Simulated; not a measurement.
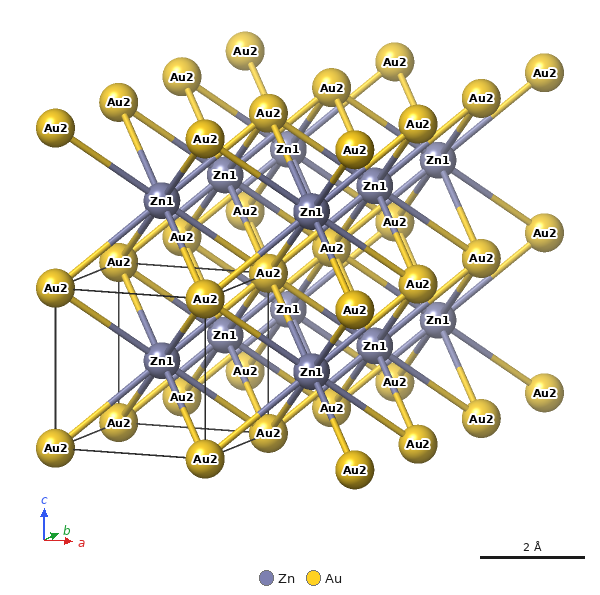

This is a symmetric starting cell of ZnAu. Style: ball-and-stick. Shown: the cell of the calculation, repeated 2 × 3 × 2 with one cell outlined, slightly off an axis.

These are results of an electronic-structure code, DFT PBE, scalar-relativistic, plane waves, PAW, not measurements. Set-up: plane-wave cutoff 420 eV; k-point mesh 14 × 14 × 14; occupations gaussian; smearing width 0.1 eV; no spin polarisation.

The variant: All lengths are scaled by −1.5 % (volume −4.5 %), the atoms keeping their fractional coordinates. No relaxation follows. The starting cell wasn't computed here and needn't be at equilibrium, so the pressure needn't be due to the change alone.

The input:
```yaml
crystal:
  lattice:
    - [3.09881943, 0.0, 0.0]
    - [0.0, 3.09881943, 0.0]
    - [0.0, 0.0, 3.09881943]
  atoms:
    - { symbol: Zn, position: [0.5, 0.5, 0.5] }
    - { symbol: Au, position: [0.0, 0.0, 0.0] }
basis:
  ecutwfc: 420
kpoints:
  mp_grid: { grid: [14, 14, 14] }
hamiltonian:
  xc: pbe
scf:
  occupations: { method: gaussian, width: 0.1 }
output:
  forces: true
  stress: true
  eigenvalues: true
```

Q: What is the effect?

A: Near-neighbour distances before and after: Au–Zn 2.725 → 2.684 Å. The space group stays Pm-3m (No. 221). The pressure is 12.3 GPa (not all of it need come from the change, since the unchanged cell can be under pressure at this level too). All forces vanish by symmetry.

The changed structure in the same view:

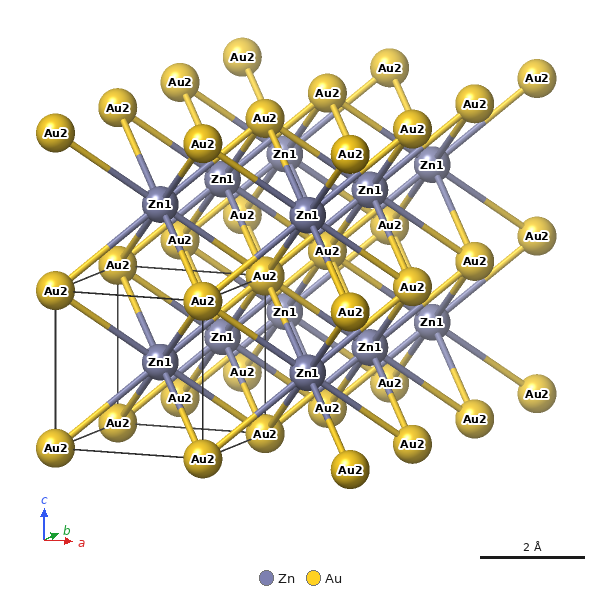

Run time: the PBE single point behind this (2 atoms in its input) took 3.1 s of wall time on one thread (processor not recorded). The program was a development build.
